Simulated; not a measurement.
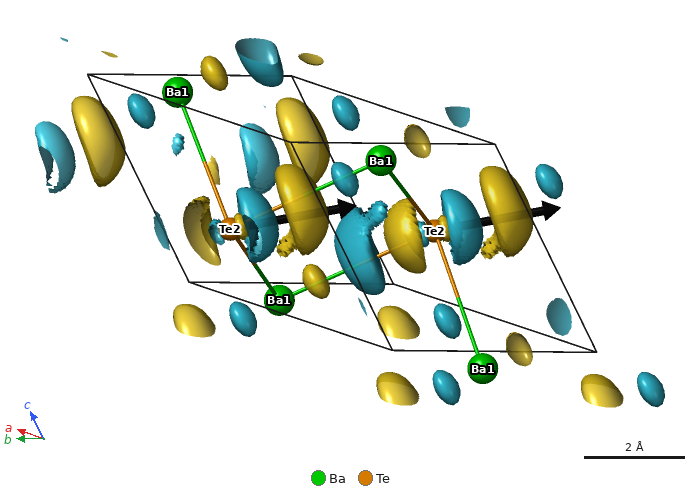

BaTe. Te2 was moved by 0.05 Å roughly along [−1 −2 1] in the axes of the cell drawn (arrow, not to scale). Change of the density less the rigid motion of the neutral atom's own density: yellow surfaces at +0.002 and cyan ones at −0.002 e/Å³, in the cell of the calculation (origin moved) seen at an oblique angle.

Space group Fm-3m.

All numbers below come from DFT PBEsol, scalar-relativistic, plane waves, PAW.

The plotted fields are those of the smooth pseudo-waves, so they aren't physical inside the PAW spheres.

> Describe the electronic response.

About 0.03 e is rearranged in the cell. Outside the cores the largest gain lies at the edge of the masked core of Te, and the largest loss lies there too, on other sides.

> What restoring force does the calculation give for this move?

The force on it changes by 0.14 eV/Å along the move, against it: a stiffness of about 2.8 eV/Å² for this sublattice shift.

Run times: 80 s (moved atom) and 17 s (base cell), on 1 thread of Arm Neoverse N1 (shared host).
